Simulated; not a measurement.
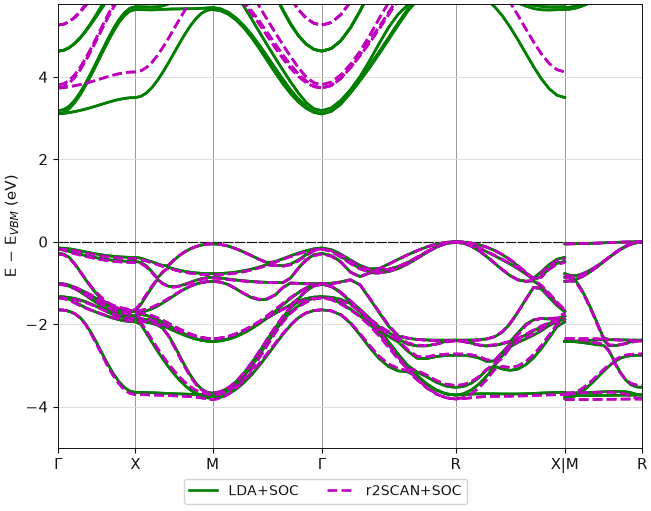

Band structures of cubic perovskite-type BaZrO3, space group Pm-3m (No. 221), 5 atoms in the cell (cubic a = 4.191 Å), by two methods on the same cell. Each is counted from its own valence-band top.

What changes from one method to the other?

LDA+SOC gives a gap of 3.10 eV along the path and r2SCAN+SOC gives a gap of 3.73 eV along the path. Over the top 3 filled bands the two differ by 0.01 eV on average.

Settings. LDA+SOC: built-in PAW, spin-orbit coupling, no magnetisation, 5×5×5 k mesh, 420 eV cutoff, Fermi-Dirac smearing of 0.05 eV. r2SCAN+SOC: built-in PAW, spin-orbit coupling, no magnetisation, 5×5×5 k mesh, 500 eV cutoff, Fermi-Dirac smearing of 0.05 eV.

Bands are joined in order of energy. The cell is at 2 GPa in r2SCAN+SOC and −5 GPa in LDA+SOC. The PAW data sets were made with another functional. LDA, GGA and most meta-GGA functionals understate gaps.

Of two timed runs behind this (inputs of 5 atoms), the shorter took 27 s of wall time and the longer 56 s, on 2 threads of Intel Xeon Platinum 8259CL (Skylake/Cascade Lake) or Intel Xeon Platinum 8488C (Sapphire Rapids). The hosts were shared, so the times are rough. The program was a development build.
